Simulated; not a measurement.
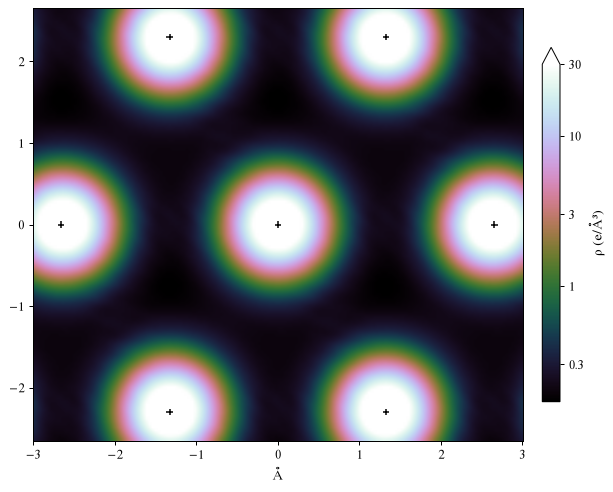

The valence electron density on a plane through atoms (crosses mark nuclei in the plane).

These are results of DFT r2SCAN, scalar-relativistic, plane waves, PAW, not measurements.

Candidates:
A. HfO2, a = 5.06 Å, b = 5.06 Å, c = 5.06 Å, α = 90.00°, β = 90.00°, γ = 90.00°. Space group Fm-3m.
B. Cu, a = 2.66 Å, b = 2.66 Å, c = 8.68 Å, α = 90.00°, β = 90.00°, γ = 120.00°. Space group P6₃/mmc; a structure from a database of computed crystals, not necessarily the ambient phase; changed on purpose from its base cell (strain +0.050 along x and y, +0.050 along z, atoms carried along); computed pressure about −16 GPa in this cell; computed without spin polarisation.
C. SiO2, a = 4.68 Å, b = 4.68 Å, c = 5.55 Å, α = 90.00°, β = 90.00°, γ = 120.00°. Space group P3₁21; changed on purpose from its base cell (strain -0.050 along x and y, +0.025 along z, atoms carried along); not relaxed (largest force 1.9 eV/Å); computed pressure about 18 GPa in this cell.

Which system is this?

Candidate B: Cu on the (001) plane of the conventional cell, which holds Cu. Cu–Cu (2.66 Å): ρ is about 0.23 e/Å³ halfway.

Wall times: r2SCAN cell relaxation (3 atoms), 10 s on one thread of Arm Neoverse V2; r2SCAN single point (2 runs, 4 to 9 atoms), 12 to 44 s each on 2 threads of Intel Xeon at 2.7 GHz. Each time covers all that its run computed. The hosts were shared with other jobs. The program was a development build.
